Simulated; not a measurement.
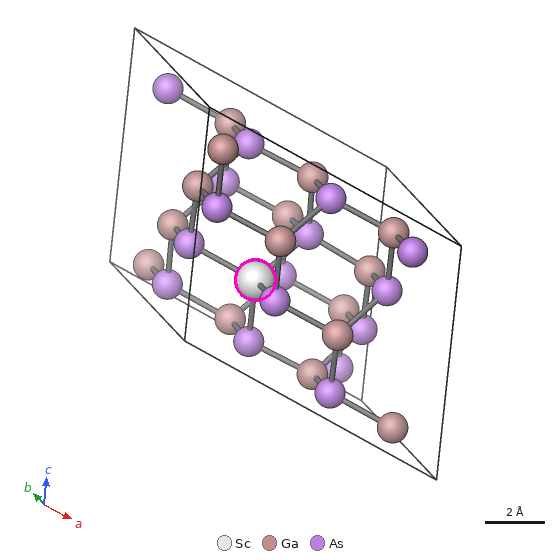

Structure drawing (ball-and-stick), viewed slightly off an axis. The frame is the supercell; atoms at its boundary are shown with their periodic copies. The host is GaAs, in a cell of 32 sites, and the cell is neutral. A ring marks the defect's site.

Spot the defect.

Scandium on a gallium site (a substitutional impurity). It is bonded to four As in a tetrahedral arrangement at about 2.6 Å.

The atoms were relaxed in the host's cell with DFT PBEsol, scalar-relativistic, plane waves, PAW.

Cost: the PBEsol relaxation behind this (32 atoms in its input) took 43 s of wall time on 8 threads of Arm Neoverse V1, with a peak memory of 2.3 GiB. The machine was shared with other jobs. The program was a development build.
